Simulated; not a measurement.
## What a change does: single-point calculation on Ti

System: Ti (I4/mmm, 1 atom in the cell).
Method of run A: DFT PBE, scalar-relativistic, plane waves, PAW, no spin polarisation.

The structure derives from an entry of the Crystallography Open Database. Text and figures count atoms from 1; the logs count them from 0 in places.

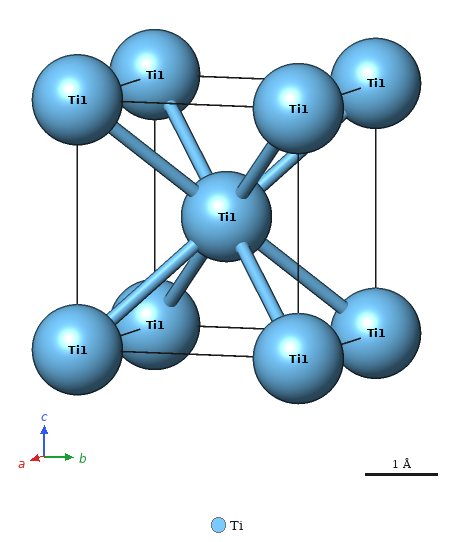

The structure as given in the input (ball-and-stick view of the cell 2 times as large as that of the calculation, set on its symmetry axes, seen slightly off an axis; atoms are numbered from 1 in the order of the input). Near neighbours in the crystal (not all of them lie inside the picture): Ti has 8 Ti at 2.89 Å.

**The input, run A**
```yaml
crystal:
  lattice:
    - [-1.6277527636, 1.7498342209, 1.6277527636]
    - [1.6277527636, -1.7498342209, 1.6277527636]
    - [1.6277527636, 1.7498342209, -1.6277527636]
  atoms:
    - { symbol: Ti, position: [0.0, 0.0, 0.0] }
basis:
  ecutwfc: 420
kpoints:
  mp_grid: { grid: [26, 26, 26] }
hamiltonian:
  xc: pbe
scf:
  occupations: { method: gaussian, width: 0.15 }
output:
  forces: true
  stress: true
  eigenvalues: true
```

Command:
```bash
dft run input.yaml --threads 1 --pin off --max-ram 2560MiB --backend cpu --events-out ev --progress --plain --runs-dir out
```

Hardware: 1 thread of AMD EPYC (Zen 3), 32 GiB of memory available, shared host.

**Output, shortened to warnings, some set-up lines, iterations and results (run A)**
```
Basis set: ecut = 420 eV, 353 PW (Γ), exchange–correlation on 40×40×40 points (8 copies of the dense FFT grid, shifted against one another)
Symmetry: 16 space group operations
k-points: 1330 of 17576
Initial density: superposition of atomic densities (neutral atoms: chi_scale 0, normalization atom), corrected by the library's trained network
[...]
SCF iter   1: F=—  HF=-2499.545219 eV  |F-HF|=—  |Δ(HF+E_count)|=         —  Δρ=1.79e-3  dr2=4.83e-4  ethr=1.77e-3  ⟨swp⟩=4.4  Hψ=70081  notcnv=0
SCF iter   2: F=—  HF=-2499.545071 eV  |F-HF|=—  |Δ(HF+E_count)|=   1.48e-4  Δρ=1.05e-3  dr2=1.12e-4  ethr=4.03e-6  ⟨swp⟩=2.0  Hψ=30490  notcnv=0
SCF iter   3: F=—  HF=-2499.545066 eV  |F-HF|=—  |Δ(HF+E_count)|=   5.57e-6  Δρ=4.54e-4  dr2=1.18e-5  ethr=9.30e-7  ⟨swp⟩=2.8  Hψ=22189  notcnv=0
SCF iter   4: F=—  HF=-2499.545090 eV  |F-HF|=—  |Δ(HF+E_count)|=   2.44e-5  Δρ=9.00e-5  dr2=6.72e-7  ethr=9.80e-8  ⟨swp⟩=2.1  Hψ=16509  notcnv=0
SCF iter   5: F=-2499.545091 eV  HF=-2499.545091 eV  |F-HF|=1.65e-9  |Δ(HF+E_count)|=   7.38e-7  Δρ=8.37e-6  dr2=9.15e-9  ethr=5.60e-9  ⟨swp⟩=2.0  Hψ=16228  notcnv=0
SCF iter   6: F=-2499.545091 eV  HF=-2499.545091 eV  |F-HF|=1.66e-10  |Δ(HF+E_count)|=   2.14e-9  Δρ=1.27e-6  dr2=3.21e-10  ethr=7.63e-11  ⟨swp⟩=1.0  Hψ=41043  notcnv=0
SCF 1 converged in 6 iterations: F = -2499.545091 eV  dr2 = 3.21e-10
SCF converged after 6 iterations
Free energy (F): -2499.545091 eV
Harris-Foulkes:  -2499.545091 eV  (|F-HF|=1.66e-10)
Internal energy: -2499.515703 eV  (E = F + TS)
E sigma→0 (E₀):  -2499.530397 eV
Entropy (-TS):   -0.029388 eV (-29.388 meV/atom)
Fermi energy:    12.151818 eV
--- Per-component energies (eV) ---
  E_band       = -169.652465
  E_kinetic    = 270.938966
  E_local      = -849.105065  (includes V_loc(G=0)·N_el)
  E_nonlocal   = 8.259720
  E_hartree    = 346.051532
  E_xc         = -96.856641
  E_vxc        = -121.111575  (∫ρ·V_xc dr)
  E_paw        = -1047.500435  (= ΣΔE_a)
  E_vpaw       = -170.738297  (= ΣTr[D̂ρ^β])
  E_aug_tail   = 0.000119  (compensation charges beyond the density's cutoff)
  E_ewald      = -1131.303899
  E_smearing   = -0.029388  (= −TS)
  E_closure    = 0.000000  (closes the sum)
  Σ components = -2499.545091   (vs F -2499.545091, Δ=0.00e0)
--- Forces (eV/Å), atoms counted from 1 ---
  atom   1  Ti    -0.00000000     0.00000000     0.00000000
  max |Σ_I F_I| component: 3.70e-32 eV/Å
--- Stress (GPa, compression-positive) ---
       -7.160306      -0.000000       0.000000
       -0.000000      -5.478511       0.000000
        0.000000       0.000000      -7.160306
  P = ⅓ Tr σ = -6.5997 GPa (-65.997 kbar)
```

The input of run B differs as follows (lines with − go, lines with + come):
```diff
-  ecutwfc: 420
+  xc_grid: 3
-  xc: pbe
+  xc: r2scan
```

How does run B compare with run A?

The total energies belong to different methods, so their difference says nothing on which is more stable or more accurate. The pressure goes from −6.60 to −7.15 GPa. The functional changes from PBE to r2SCAN. The number of SCF iterations is the same. The plane waves at Γ go from 353 to 479. On the same kind of shared host run B took about 2 times as long.

**Output, shortened to warnings, some set-up lines, iterations and results (run B)**
```
Basis set: ecut = 500 eV, 479 PW (Γ), exchange–correlation on 72×72×72 points (27 copies of the dense FFT grid, shifted against one another)
Symmetry: 16 space group operations
k-points: 1330 of 17576
Initial density: superposition of atomic densities (neutral atoms: chi_scale 0, normalization atom), corrected by the library's trained network
[...]
SCF iter   1: F=—  HF=-2504.209478 eV  |F-HF|=—  |Δ(HF+E_count)|=         —  Δρ=1.59e-2  dr2=4.39e-2  dr2_τ=5.62e-3  ethr=1.77e-3  ⟨swp⟩=4.5  Hψ=72391  notcnv=0
SCF iter   2: F=—  HF=-2504.222377 eV  |F-HF|=—  |Δ(HF+E_count)|=   1.29e-2  Δρ=5.99e-3  dr2=5.17e-3  dr2_τ=1.07e-3  ethr=3.65e-4  ⟨swp⟩=2.9  Hψ=36260  notcnv=0  defer=48
SCF iter   3: F=—  HF=-2504.221079 eV  |F-HF|=—  |Δ(HF+E_count)|=   1.30e-3  Δρ=2.01e-3  dr2=2.65e-4  dr2_τ=6.82e-5  ethr=4.31e-5  ⟨swp⟩=3.0  Hψ=25689  notcnv=0  defer=48
SCF iter   4: F=—  HF=-2504.221526 eV  |F-HF|=—  |Δ(HF+E_count)|=   4.47e-4  Δρ=3.61e-4  dr2=1.57e-5  dr2_τ=1.05e-6  ethr=2.21e-6  ⟨swp⟩=2.0  Hψ=20163  notcnv=0  defer=48
SCF iter   5: F=—  HF=-2504.221543 eV  |F-HF|=—  |Δ(HF+E_count)|=   1.69e-5  Δρ=7.09e-5  dr2=5.20e-7  dr2_τ=1.67e-8  ethr=1.31e-7  ⟨swp⟩=2.4  Hψ=18175  notcnv=0  defer=48
SCF iter   6: F=-2504.221544 eV  HF=-2504.221544 eV  |F-HF|=1.77e-9  |Δ(HF+E_count)|=   8.09e-7  Δρ=5.78e-6  dr2=3.99e-9  dr2_τ=2.63e-10  ethr=8.33e-10  ⟨swp⟩=5.3  Hψ=58867  …
SCF 1 converged in 6 iterations: F = -2504.221544 eV  dr2 = 3.99e-9
SCF converged after 6 iterations
Free energy (F): -2504.221544 eV
Harris-Foulkes:  -2504.221544 eV  (|F-HF|=1.77e-9)
Internal energy: -2504.193758 eV  (E = F + TS)
E sigma→0 (E₀):  -2504.207651 eV
Entropy (-TS):   -0.027785 eV (-27.785 meV/atom)
Fermi energy:    12.151037 eV
--- Per-component energies (eV) ---
  E_band       = -183.358095
  E_kinetic    = 270.719183
  E_local      = -845.009825  (includes V_loc(G=0)·N_el)
  E_nonlocal   = 7.366490
  E_hartree    = 342.990167
  E_xc         = -92.186873
  E_vxc        = -131.747045  (∫ρ·V_xc dr)
  E_paw        = -1056.515636  (= ΣΔE_a)
  E_vpaw       = -179.752121  (= ΣTr[D̂ρ^β])
  E_aug_tail   = 0.000091  (compensation charges beyond the density's cutoff)
  E_vtau       = 9.085962  (kinetic-family band-sum trace: ∫τ·v_τ [+ j·A + Jᵃ·Aᵃ] dr)
  E_ewald      = -1131.303899
  E_core_change = -0.253457  (= ΣΔE_core)
  E_smearing   = -0.027785  (= −TS)
  E_closure    = 0.000000  (closes the sum)
  Σ components = -2504.221544   (vs F -2504.221544, Δ=0.00e0)
--- Forces (eV/Å), atoms counted from 1 ---
  atom   1  Ti     0.00000000     0.00000000     0.00000000
  max |Σ_I F_I| component: 1.85e-32 eV/Å
--- Stress (GPa, compression-positive) ---
       -8.027863      -0.000000       0.000000
       -0.000000      -5.404863       0.000000
        0.000000       0.000000      -8.027863
  P = ⅓ Tr σ = -7.1535 GPa (-71.535 kbar)
```

**The two runs side by side**

```csv
quantity,run A,run B
outcome,converged,converged
free energy per atom (eV),−2499.5451,−2504.2215
"energy per atom, smearing taken to zero (eV)",−2499.5304,−2504.2077
gap on the mesh (eV),0.00,0.00
pressure (GPa),−6.60,−7.15
largest force (eV/Å),0.000,0.000
SCF iterations,6,6
irreducible k-points,1330,1330
plane waves at Γ,353,479
wall time (shared host),9.9 s,20 s
```

For run A: The cell is under a tension of 6.6 GPa at this level, so it is not at its equilibrium volume. For run B: The cell is under a tension of 7.2 GPa at this level, so it is not at its equilibrium volume.
